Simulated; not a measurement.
## Geometry relaxation of W₁₄S₂₇ (charge +1) (part 4 of 4)

The same run, continued: W₁₄S₂₇ (defect cell, 41 atoms in the cell, total charge +1); DFT PBE+D3(BJ), scalar-relativistic, plane waves, PAW, spin-polarised; cutoff 420 eV, 2×2×2 k-mesh, Gaussian smearing of 0.01 eV, collinear spins. The structure derives from a Materials Project entry. It belongs to a series of runs on one base structure; here: S vacancy (site f), charge +1, atoms relaxed at the host's cell.

File populations.tsv:
```
# site	symbol	l	j	q_up	q_dn
# orbitals = lowdin
# n_electrons = 357.000000
# spilling = 0.009186
0	W	0_5S	-	0.988182	0.988182
0	W	0_6S	-	0.301000	0.301000
0	W	1_5P	-	2.997888	2.997888
0	W	2_5D	-	2.473132	2.473132
1	W	0_5S	-	0.988210	0.988210
1	W	0_6S	-	0.301103	0.301103
1	W	1_5P	-	2.997895	2.997895
1	W	2_5D	-	2.473510	2.473510
2	W	0_5S	-	0.988209	0.988209
2	W	0_6S	-	0.301088	0.301088
2	W	1_5P	-	2.997904	2.997904
2	W	2_5D	-	2.473327	2.473327
3	W	0_5S	-	0.988210	0.988210
3	W	0_6S	-	0.301103	0.301103
3	W	1_5P	-	2.997895	2.997895
3	W	2_5D	-	2.473510	2.473510
4	W	0_5S	-	0.988210	0.988210
4	W	0_6S	-	0.301103	0.301103
4	W	1_5P	-	2.997895	2.997895
4	W	2_5D	-	2.473510	2.473510
5	W	0_5S	-	0.988209	0.988209
5	W	0_6S	-	0.301088	0.301088
5	W	1_5P	-	2.997904	2.997904
5	W	2_5D	-	2.473327	2.473327
6	W	0_5S	-	0.988209	0.988209
6	W	0_6S	-	0.301088	0.301088
6	W	1_5P	-	2.997904	2.997904
6	W	2_5D	-	2.473327	2.473327
7	W	0_5S	-	0.988927	0.988927
7	W	0_6S	-	0.326739	0.326739
7	W	1_5P	-	2.997114	2.997114
7	W	2_5D	-	2.457232	2.457232
8	W	0_5S	-	0.988499	0.988499
8	W	0_6S	-	0.302600	0.302600
8	W	1_5P	-	2.997835	2.997835
8	W	2_5D	-	2.473623	2.473623
9	W	0_5S	-	0.988499	0.988499
9	W	0_6S	-	0.302600	0.302600
9	W	1_5P	-	2.997835	2.997835
9	W	2_5D	-	2.473623	2.473623
10	W	0_5S	-	0.988927	0.988927
10	W	0_6S	-	0.326739	0.326739
10	W	1_5P	-	2.997114	2.997114
10	W	2_5D	-	2.457232	2.457232
11	W	0_5S	-	0.988499	0.988499
11	W	0_6S	-	0.302600	0.302600
11	W	1_5P	-	2.997835	2.997835
11	W	2_5D	-	2.473623	2.473623
12	W	0_5S	-	0.988927	0.988927
12	W	0_6S	-	0.326739	0.326739
12	W	1_5P	-	2.997114	2.997114
12	W	2_5D	-	2.457232	2.457232
13	W	0_5S	-	0.988881	0.988881
13	W	0_6S	-	0.300097	0.300097
13	W	1_5P	-	2.997818	2.997818
13	W	2_5D	-	2.479661	2.479661
14	S	0_3S	-	0.890505	0.890505
14	S	1_3P	-	2.157259	2.157259
15	S	0_3S	-	0.889389	0.889389
15	S	1_3P	-	2.156055	2.156055
16	S	0_3S	-	0.890505	0.890505
16	S	1_3P	-	2.157259	2.157259
17	S	0_3S	-	0.890505	0.890505
17	S	1_3P	-	2.157259	2.157259
18	S	0_3S	-	0.889389	0.889389
18	S	1_3P	-	2.156055	2.156055
19	S	0_3S	-	0.889389	0.889389
19	S	1_3P	-	2.156055	2.156055
20	S	0_3S	-	0.888950	0.888950
20	S	1_3P	-	2.155898	2.155898
21	S	0_3S	-	0.888969	0.888969
21	S	1_3P	-	2.156151	2.156151
22	S	0_3S	-	0.888969	0.888969
22	S	1_3P	-	2.156151	2.156151
23	S	0_3S	-	0.888950	0.888950
23	S	1_3P	-	2.155898	2.155898
24	S	0_3S	-	0.888969	0.888969
24	S	1_3P	-	2.156151	2.156151
25	S	0_3S	-	0.888950	0.888950
25	S	1_3P	-	2.155898	2.155898
26	S	0_3S	-	0.888949	0.888949
26	S	1_3P	-	2.156762	2.156762
27	S	0_3S	-	0.886007	0.886007
27	S	1_3P	-	2.143674	2.143674
28	S	0_3S	-	0.892164	0.892164
28	S	1_3P	-	2.148453	2.148453
29	S	0_3S	-	0.891608	0.891608
29	S	1_3P	-	2.142421	2.142421
30	S	0_3S	-	0.892164	0.892164
30	S	1_3P	-	2.148453	2.148453
31	S	0_3S	-	0.892164	0.892164
31	S	1_3P	-	2.148453	2.148453
32	S	0_3S	-	0.891608	0.891608
32	S	1_3P	-	2.142421	2.142421
33	S	0_3S	-	0.891608	0.891608
33	S	1_3P	-	2.142421	2.142421
34	S	0_3S	-	0.889685	0.889685
34	S	1_3P	-	2.155848	2.155848
35	S	0_3S	-	0.889553	0.889553
35	S	1_3P	-	2.156770	2.156770
36	S	0_3S	-	0.889553	0.889553
36	S	1_3P	-	2.156770	2.156770
37	S	0_3S	-	0.889685	0.889685
37	S	1_3P	-	2.155848	2.155848
38	S	0_3S	-	0.889553	0.889553
38	S	1_3P	-	2.156770	2.156770
39	S	0_3S	-	0.889685	0.889685
39	S	1_3P	-	2.155848	2.155848
40	S	0_3S	-	0.889521	0.889521
40	S	1_3P	-	2.158226	2.158226
```

Trajectory as extended XYZ (Å, eV, eV/Å), 4 frames, from step=1 to step=4:
```
41
Lattice="7.8852 -2.7315 0.0000 -6.3082 -5.4630 0.0000 0.0000 0.0000 -12.1448" Properties=species:S:1:pos:R:3:forces:R:3 step=1 energy=-169803.14308
W    -3.1541   -3.6420   -3.0427    0.0000   0.0000   0.0069
W    -0.0006   -3.6419   -3.0348   -0.0020   0.0038  -0.0635
W     6.3076   -3.6426   -3.0344    0.0057   0.0005  -0.0515
W     3.1543   -3.6426   -3.0348   -0.0023  -0.0037  -0.0635
W     1.5774   -0.9101   -3.0348    0.0043  -0.0001  -0.0635
W     1.5779   -6.3737   -3.0344   -0.0032   0.0047  -0.0515
W    -1.5773   -6.3727   -3.0344   -0.0024  -0.0052  -0.0515
W    -1.6329   -4.5171   -9.0845    0.1085  -0.0805   0.0125
W     1.5876   -4.5660   -9.1185    0.0380  -0.0060  -0.0784
W    -0.0170   -1.8234   -9.1185   -0.0242  -0.0299  -0.0784
W     4.7284   -4.6186   -9.0845    0.0154   0.1342   0.0125
W     3.1605   -1.8051   -9.1185   -0.0138   0.0359  -0.0784
W    -4.6726   -4.5219   -9.0845   -0.1240  -0.0537   0.0125
W     0.0000   -7.2841   -9.1419    0.0000   0.0000  -0.2060
S    -0.0477   -3.6446  -10.6763   -0.0371   0.0120   0.0787
S     6.2686   -3.6994  -10.6891   -0.0174  -0.0291   0.1398
S     3.1802   -3.6820  -10.6763    0.0082  -0.0381   0.0787
S     1.5987   -0.8679  -10.6763    0.0289   0.0262   0.0787
S     1.6465   -6.3792  -10.6891    0.0339  -0.0005   0.1398
S    -1.6069   -6.3106  -10.6891   -0.0165   0.0296   0.1398
S    -1.5746   -4.5540   -4.6125   -0.0086   0.0077   0.0812
S     1.5764   -4.5525   -4.6099    0.0026  -0.0049   0.0932
S     0.0003   -1.8205   -4.6099   -0.0055   0.0002   0.0932
S     4.7312   -4.5497   -4.6125   -0.0024  -0.0112   0.0812
S     3.1544   -1.8216   -4.6099    0.0030   0.0047   0.0932
S    -4.7336   -4.5539   -4.6125    0.0109   0.0036   0.0812
S     0.0000   -7.2841   -4.6087    0.0000   0.0000   0.0811
S    -3.1541   -3.6420   -7.4739    0.0000   0.0000  -0.1000
S    -0.0109   -3.6561   -7.5444   -0.0097  -0.0031  -0.0089
S     6.2853   -3.6364   -7.5516   -0.0202   0.0012  -0.0144
S     3.1717   -3.6444   -7.5444    0.0075  -0.0069  -0.0089
S     1.5703   -0.8940   -7.5444    0.0022   0.0099  -0.0089
S     1.5836   -6.3962   -7.5516    0.0091  -0.0181  -0.0144
S    -1.5607   -6.3565   -7.5516    0.0111   0.0169  -0.0144
S    -1.5818   -4.5490   -1.4620    0.0324  -0.0204  -0.0691
S     1.5768   -4.5525   -1.4595   -0.0015  -0.0063  -0.0324
S     0.0001   -1.8208   -1.4595   -0.0047   0.0044  -0.0324
S     4.7304   -4.5585   -1.4620    0.0015   0.0382  -0.0691
S     3.1542   -1.8212   -1.4595    0.0062   0.0019  -0.0324
S    -4.7256   -4.5502   -1.4620   -0.0339  -0.0178  -0.0691
S     0.0000   -7.2841   -1.4587    0.0000   0.0000  -0.0429
41
Lattice="7.8852 -2.7315 0.0000 -6.3082 -5.4630 0.0000 0.0000 0.0000 -12.1448" Properties=species:S:1:pos:R:3:forces:R:3 step=2 energy=-169803.13376 accepted=F
W    -3.1541   -3.6420   -3.0722    0.0000   0.0000  -0.0061
W     0.0009   -3.6407   -3.0755   -0.0202  -0.0216   0.0150
W     6.3092   -3.6410   -3.0750   -0.0202  -0.0084   0.0110
W     3.1524   -3.6419   -3.0755    0.0289  -0.0067   0.0150
W     1.5778   -0.9120   -3.0755   -0.0086   0.0283   0.0150
W     1.5757   -6.3731   -3.0750    0.0174  -0.0133   0.0110
W    -1.5767   -6.3750   -3.0750    0.0028   0.0217   0.0110
W    -1.6187   -4.5236   -9.0400   -0.0843   0.0119  -0.0226
W     1.5917   -4.5649   -9.0798   -0.0142   0.0048  -0.0053
W    -0.0180   -1.8275   -9.0798    0.0113   0.0099  -0.0053
W     4.7269   -4.6031   -9.0400    0.0319  -0.0789  -0.0226
W     3.1575   -1.8022   -9.0798    0.0030  -0.0147  -0.0053
W    -4.6853   -4.5309   -9.0400    0.0524   0.0670  -0.0226
W     0.0000   -7.2841   -9.1191    0.0000   0.0000   0.0340
S    -0.0470   -3.6463  -10.6330    0.0042  -0.0101  -0.0370
S     6.2674   -3.7070  -10.6444   -0.0189   0.0070  -0.0629
S     3.1813   -3.6806  -10.6330    0.0066   0.0086  -0.0370
S     1.5969   -0.8676  -10.6330   -0.0108   0.0014  -0.0370
S     1.6537   -6.3764  -10.6444    0.0034  -0.0198  -0.0629
S    -1.6129   -6.3057  -10.6444    0.0155   0.0128  -0.0629
S    -1.5783   -4.5517   -4.6417    0.0040  -0.0022  -0.0101
S     1.5762   -4.5530   -4.6439   -0.0015   0.0017  -0.0015
S     0.0000   -1.8201   -4.6439    0.0022   0.0004  -0.0015
S     4.7311   -4.5540   -4.6417   -0.0001   0.0046  -0.0101
S     3.1549   -1.8215   -4.6439   -0.0007  -0.0021  -0.0015
S    -4.7298   -4.5518   -4.6417   -0.0039  -0.0024  -0.0101
S     0.0000   -7.2841   -4.6442    0.0000   0.0000   0.0086
S    -3.1541   -3.6420   -7.4501    0.0000   0.0000  -0.0196
S    -0.0035   -3.6565   -7.5016   -0.0323  -0.0061  -0.0237
S     6.2882   -3.6265   -7.5158   -0.0217  -0.0339  -0.0114
S     3.1684   -3.6378   -7.5016    0.0214  -0.0250  -0.0237
S     1.5662   -0.9002   -7.5016    0.0109   0.0311  -0.0237
S     1.5736   -6.3986   -7.5158    0.0402  -0.0018  -0.0114
S    -1.5536   -6.3640   -7.5158   -0.0185   0.0357  -0.0114
S    -1.5739   -4.5538   -1.5051   -0.0250   0.0141   0.0739
S     1.5763   -4.5530   -1.5015    0.0055   0.0062   0.0526
S    -0.0001   -1.8201   -1.5015    0.0026  -0.0078   0.0526
S     4.7307   -4.5492   -1.5051    0.0003  -0.0287   0.0739
S     3.1549   -1.8214   -1.5015   -0.0081   0.0017   0.0526
S    -4.7338   -4.5546   -1.5051    0.0247   0.0146   0.0739
S     0.0000   -7.2841   -1.5008    0.0000   0.0000   0.0492
41
Lattice="7.8852 -2.7315 0.0000 -6.3082 -5.4630 0.0000 0.0000 0.0000 -12.1448" Properties=species:S:1:pos:R:3:forces:R:3 step=3 energy=-169803.15138
W    -3.1541   -3.6420   -3.0448    0.0000   0.0000  -0.0011
W     0.0002   -3.6414   -3.0436   -0.0125  -0.0103  -0.0149
W     6.3084   -3.6418   -3.0432   -0.0108  -0.0037  -0.0125
W     3.1534   -3.6422   -3.0436    0.0151  -0.0057  -0.0149
W     1.5775   -0.9110   -3.0436   -0.0026   0.0160  -0.0149
W     1.5767   -6.3735   -3.0432    0.0086  -0.0075  -0.0125
W    -1.5770   -6.3739   -3.0432    0.0022   0.0112  -0.0125
W    -1.6246   -4.5212   -9.0744   -0.0033  -0.0231  -0.0070
W     1.5901   -4.5654   -9.1119    0.0036  -0.0013  -0.0289
W    -0.0177   -1.8259   -9.1119   -0.0029  -0.0025  -0.0289
W     4.7278   -4.6094   -9.0744    0.0216   0.0087  -0.0070
W     3.1587   -1.8033   -9.1119   -0.0007   0.0037  -0.0289
W    -4.6802   -4.5270   -9.0744   -0.0183   0.0143  -0.0070
W     0.0000   -7.2841   -9.1450    0.0000   0.0000  -0.0531
S    -0.0476   -3.6457  -10.6664   -0.0078  -0.0001   0.0176
S     6.2676   -3.7041  -10.6784   -0.0134  -0.0060   0.0264
S     3.1811   -3.6814  -10.6664    0.0040  -0.0067   0.0176
S     1.5976   -0.8674  -10.6664    0.0038   0.0068   0.0176
S     1.6510   -6.3776  -10.6784    0.0118  -0.0086   0.0264
S    -1.6105   -6.3074  -10.6784    0.0015   0.0146   0.0264
S    -1.5770   -4.5526   -4.6143   -0.0008   0.0013   0.0052
S     1.5764   -4.5528   -4.6142   -0.0001  -0.0003   0.0148
S     0.0001   -1.8203   -4.6142   -0.0002   0.0002   0.0148
S     4.7311   -4.5524   -4.6143   -0.0008  -0.0013   0.0052
S     3.1547   -1.8215   -4.6142    0.0003   0.0000   0.0148
S    -4.7312   -4.5526   -4.6143    0.0015   0.0000   0.0052
S     0.0000   -7.2841   -4.6140    0.0000   0.0000   0.0142
S    -3.1541   -3.6420   -7.4764    0.0000   0.0000  -0.0250
S    -0.0068   -3.6565   -7.5354   -0.0176  -0.0036   0.0045
S     6.2868   -3.6306   -7.5467   -0.0174  -0.0155   0.0076
S     3.1701   -3.6407   -7.5354    0.0119  -0.0134   0.0045
S     1.5679   -0.8973   -7.5354    0.0056   0.0170   0.0045
S     1.5779   -6.3978   -7.5467    0.0222  -0.0073   0.0076
S    -1.5565   -6.3607   -7.5467   -0.0047   0.0228   0.0076
S    -1.5772   -4.5518   -1.4722   -0.0024   0.0009   0.0029
S     1.5766   -4.5528   -1.4692    0.0022   0.0015   0.0056
S    -0.0001   -1.8205   -1.4692    0.0002  -0.0027   0.0056
S     4.7306   -4.5530   -1.4722    0.0004  -0.0025   0.0029
S     3.1546   -1.8212   -1.4692   -0.0024   0.0012   0.0056
S    -4.7305   -4.5528   -1.4722    0.0020   0.0016   0.0029
S     0.0000   -7.2841   -1.4686    0.0000   0.0000   0.0010
41
Lattice="7.8852 -2.7315 0.0000 -6.3082 -5.4630 0.0000 0.0000 0.0000 -12.1448" Properties=species:S:1:pos:R:3:forces:R:3 step=4 energy=-169803.15171
W    -3.1541   -3.6420   -3.0438    0.0000   0.0000  -0.0005
W    -0.0002   -3.6419   -3.0429   -0.0020  -0.0017   0.0011
W     6.3077   -3.6421   -3.0424    0.0005   0.0006   0.0011
W     3.1541   -3.6423   -3.0429    0.0025  -0.0009   0.0011
W     1.5773   -0.9104   -3.0429   -0.0004   0.0026   0.0011
W     1.5774   -6.3739   -3.0424   -0.0008   0.0002   0.0011
W    -1.5769   -6.3731   -3.0424    0.0002  -0.0007   0.0011
W    -1.6254   -4.5222   -9.0761    0.0121   0.0059   0.0023
W     1.5904   -4.5659   -9.1133   -0.0059   0.0078   0.0034
W    -0.0182   -1.8259   -9.1133    0.0097   0.0012   0.0034
W     4.7290   -4.6096   -9.0761   -0.0111   0.0075   0.0023
W     3.1589   -1.8028   -9.1133   -0.0038  -0.0090   0.0034
W    -4.6806   -4.5258   -9.0761   -0.0009  -0.0134   0.0023
W     0.0000   -7.2841   -9.1477    0.0000   0.0000   0.0089
S    -0.0483   -3.6460  -10.6665    0.0015  -0.0001   0.0000
S     6.2668   -3.7050  -10.6784    0.0028   0.0037  -0.0082
S     3.1817   -3.6818  -10.6665   -0.0007   0.0013   0.0000
S     1.5977   -0.8667  -10.6665   -0.0008  -0.0013   0.0000
S     1.6522   -6.3779  -10.6784   -0.0046   0.0006  -0.0082
S    -1.6109   -6.3063  -10.6784    0.0018  -0.0043  -0.0082
S    -1.5771   -4.5524   -4.6135   -0.0010   0.0010  -0.0015
S     1.5766   -4.5530   -4.6125   -0.0003   0.0006   0.0011
S    -0.0002   -1.8204   -4.6125    0.0007   0.0000   0.0011
S     4.7310   -4.5527   -4.6135   -0.0004  -0.0014  -0.0015
S     3.1547   -1.8212   -4.6125   -0.0003  -0.0006   0.0011
S    -4.7310   -4.5525   -4.6135    0.0014   0.0004  -0.0015
S     0.0000   -7.2841   -4.6124    0.0000   0.0000   0.0020
S    -3.1541   -3.6420   -7.4800    0.0000   0.0000   0.0100
S    -0.0084   -3.6570   -7.5365    0.0006  -0.0011  -0.0046
S     6.2856   -3.6314   -7.5476    0.0005   0.0013   0.0000
S     3.1712   -3.6418   -7.5365    0.0007   0.0011  -0.0046
S     1.5682   -0.8958   -7.5365   -0.0013   0.0000  -0.0046
S     1.5791   -6.3984   -7.5476   -0.0014  -0.0002   0.0000
S    -1.5566   -6.3593   -7.5476    0.0009  -0.0011   0.0000
S    -1.5773   -4.5517   -1.4711   -0.0010   0.0008   0.0024
S     1.5770   -4.5529   -1.4682   -0.0001   0.0005  -0.0029
S    -0.0003   -1.8208   -1.4682    0.0004  -0.0001  -0.0029
S     4.7306   -4.5532   -1.4711   -0.0003  -0.0013   0.0024
S     3.1544   -1.8208   -1.4682   -0.0003  -0.0003  -0.0029
S    -4.7303   -4.5527   -1.4711    0.0012   0.0004   0.0024
S     0.0000   -7.2841   -1.4677    0.0000   0.0000  -0.0028
```

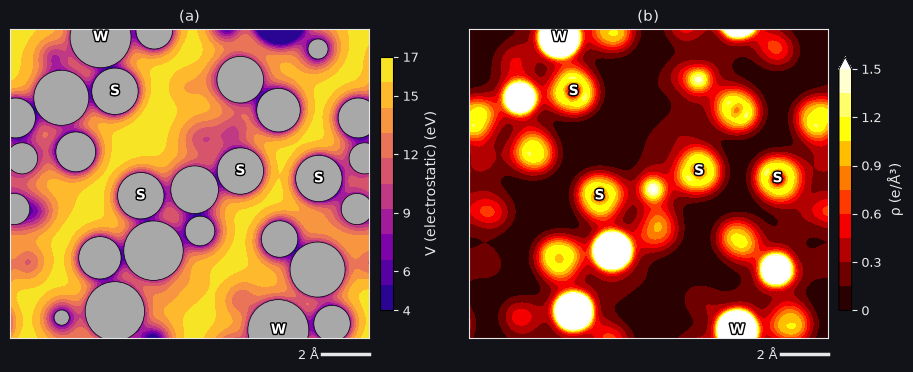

**Figure 1.** (a) electrostatic potential (local pseudopotential plus Hartree) felt by an electron; (b) valence pseudo-density on the (111) plane of the calculation cell. Grey discs, where drawn, cover atomic cores. The plane passes through W and S nuclei. W–S (2.41 Å): ρ is about 0.63 e/Å³ halfway. Away from the nuclei the density in this plane falls to 0.01 e/Å³ at its lowest. Outside the cores the potential energy rises away from the atoms and is highest about 2.1 Å from the nearest atoms; outside the discs it spans about 12 eV, and its zero is arbitrary. In a PAW calculation such maps are meaningful between the atoms, not at the nuclei.

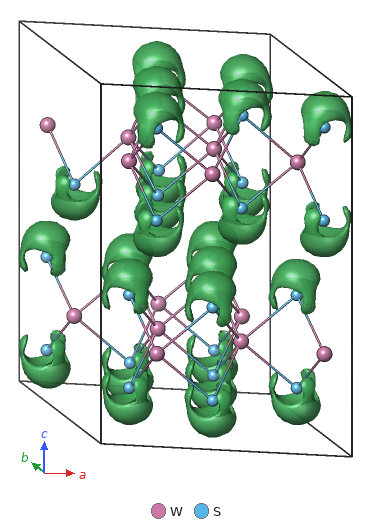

**Figure 2.** Isosurface of the ELF at 0.85 (green), seen slightly off an axis. Only the valence region is drawn (cores and ρ < 0.01 e/Å³ removed). Sticks mark near contacts. The outline is the calculation cell. Along the contacts the grid gives the following. W–S (2.38 Å): the ELF is about 0.45 at the midpoint. W–S (2.42 Å): the ELF is about 0.50 at the midpoint.

Key numbers:

| quantity | value |
| --- | --- |
| outcome | converged |
| electrons treated | 357 |
| free energy | −169803.1517 eV |
| Fermi energy | 10.884 eV |
| gap on the k-point mesh | none (metallic) |
| net moment of the cell | 0.00 μB |
| integrated absolute moment | 0.00 μB |
| final volume | 732.43 Å³ |
| largest force (length of the vector) at the end | 0.014 eV/Å |
| wall time | 3.6 min (CPU time 14 min) |
| peak memory | 3.4 GiB |

Remarks:

Warnings of the run: starting moments were lost or changed. Spin–orbit coupling is left out, which matters for W.

Hardware used: 4 threads of Arm Neoverse V1. The machine was shared with other jobs. The program was a development build.
